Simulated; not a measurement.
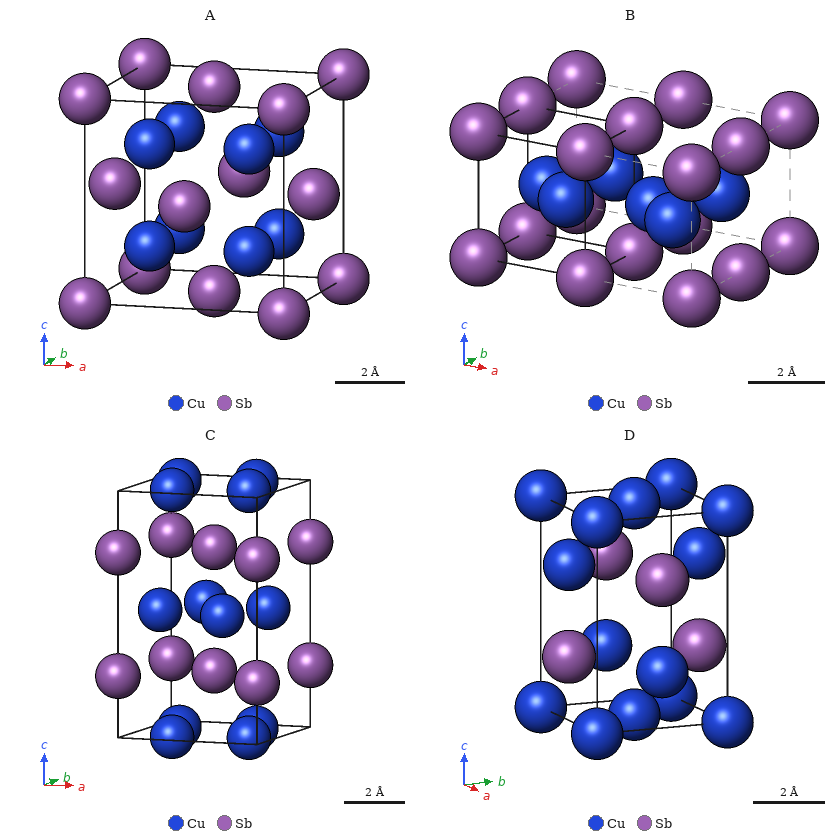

Four structures of Cu$_{2}$Sb, each relaxed to rest (conventional cells in solid outline, small ones repeated, each panel with its own scale). Method: DFT PBE, scalar-relativistic, plane waves, PAW, without spin polarisation.

**What are the structures shown?**

A: antifluorite, Fm-3m; B: AlB₂ type, P6/mmm; C: 12 atoms a cell on a body-centred tetragonal lattice, I4/mcm; D: 6 atoms a cell on a primitive tetragonal lattice, P4/nmm.

**Rank them by energy, lowest first.**

D, then C (+122 meV/atom), A (+132 meV/atom) and B (+198 meV/atom), energies at zero smearing.

**Collect the results in a table.**

| panel | structure | E − E(lowest) (meV/atom) | volume (Å³/atom) | gap (eV) |
| --- | --- | --- | --- | --- |
| D | P4/nmm | 0 | 16.7 | metal |
| C | I4/mcm | 122 | 17.2 | metal |
| A | Fm-3m | 132 | 18.8 | metal |
| B | P6/mmm | 198 | 17.1 | metal |

Some of these may be structure types tried for this composition rather than known phases, and the most stable form need not be among them. Gaps are taken on the k-mesh or band path of each run.

Cost: 4 timed runs behind this (PBE cell relaxation; inputs of 3 to 6 atoms) needed 29 s to 4.1 min of wall time each, on one thread of various Arm Neoverse and Intel Xeon processors. The hosts were shared, so the times are rough. The program was a development build.
